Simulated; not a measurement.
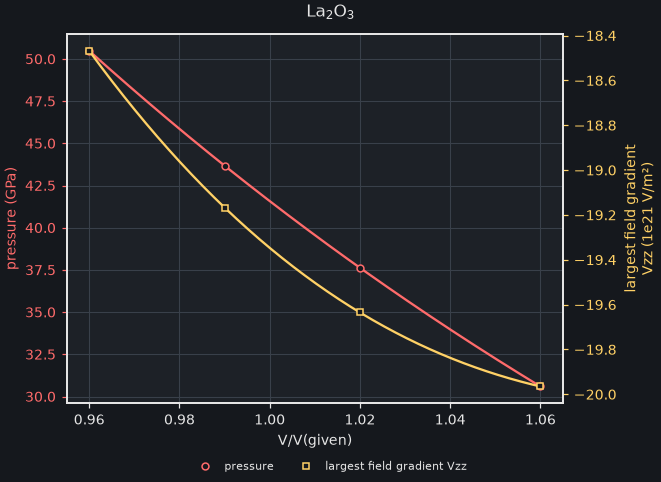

Plotted: pressure and largest field gradient Vzz against V/V(given) for La₂O₃, space group P321 (No. 150).

Cell as given: a = 3.930 Å, b = 3.930 Å, c = 6.120 Å, α = 90.00°, β = 90.00°, γ = 120.00°; 5 atoms.

Computed with an electronic-structure code: periodic Kohn-Sham DFT of a crystal at fixed atoms, scaled to the stated factor times the given cell; pressure positive in compression. Level: PBE.

```csv
setting,value
method,frozen-core PAW
relativity,scalar
k mesh,6×6×4
occupations,Fermi–Dirac
smearing width,0.02 eV
wave cutoff,420 eV
PAW set,soft_2
```

V(given) is 16.37 Å³/atom.

Give the values behind the plot as a table.

```
V/V(given)  pressure (GPa)  largest field gradient Vzz (1e21 V/m²)
      0.96            50.5                                 -18.468
      0.99            43.7                                 -19.167
      1.02            37.6                                 -19.635
      1.06            30.6                                 -19.965
```

Note: field gradient without spin-orbit coupling on heavy atoms; no gap: field gradients move with the k mesh; no spin-orbit coupling on heavy atoms; the volumes run don't bracket the minimum of the energy, so any equilibrium value is extrapolated; the atomic fractions, and in a volume scan the shape, are frozen while scaling, which makes layered, chain and framework solids too stiff.

Timing: 4 timed runs behind this (inputs of 5 atoms) needed 3.1 to 3.5 s of wall time each, on 2 threads of Intel Xeon Platinum 8488C (Sapphire Rapids). Launch command: `dft run input.yaml --threads 2 --pin off --max-ram 6144MiB --backend cpu --events-out ev --progress --plain --runs-dir out`. The hosts were shared with other jobs. The program was a development build.
